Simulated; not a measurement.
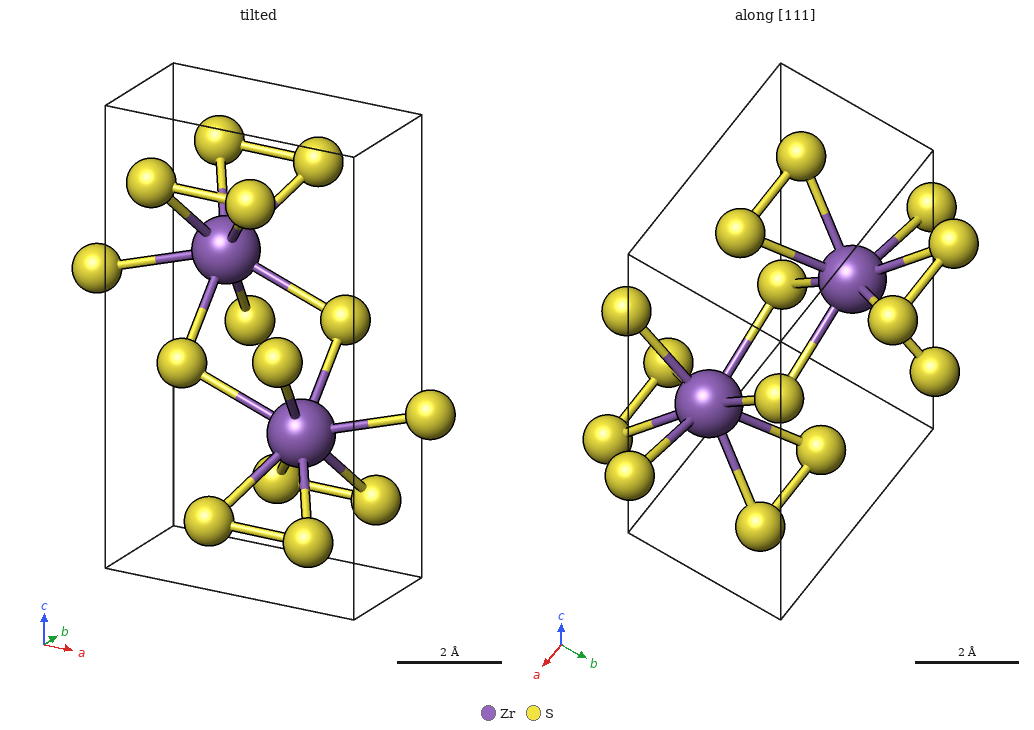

The crystal in a ball-and-stick representation, seen slightly off an axis and along [111]. The conventional unit cell is outlined; an atom on or near a face, edge or corner is repeated at each equivalent position. A few atoms beyond the faces are included.

What structure is drawn here?

- The solid is ZrS3.
- The atoms follow space group P2_1/m (No. 11); the Bravais lattice is primitive monoclinic.
- In the cell are 2 Zr, 6 S, which makes 2 formula units.
- The coordination shell of Zr holds eight S at about 2.6 to 2.7 Å. S takes three kinds of site: 2e with two Zr and one S in a trigonal pyramidal arrangement (about 2.6 Å to Zr, 2.1 Å to S); 2e with four Zr at about 2.6 to 2.7 Å; 2e with two Zr and one S in a trigonal pyramidal arrangement (about 2.6 Å to Zr, 2.1 Å to S). Some metal-metal contacts may not be counted.
- The contacts within bonding distance build ZrS3 layers parallel to (001).

The model was built from a structure listed in the Materials Project. Later steps of the study changed the cell or its atoms. A calculation with the program used it as input.

The run behind this (8 atoms in its input, 2 SCF iterations) needed 44 s on 2 threads of Intel Xeon Platinum 8488C (Sapphire Rapids), with a peak memory of 1 GiB. Command: `dft run input.yaml --threads 2 --pin off --max-ram 5120MiB --backend cpu --events-out ev --progress --plain --runs-dir out`. The host was shared with other jobs. The program was a development build.
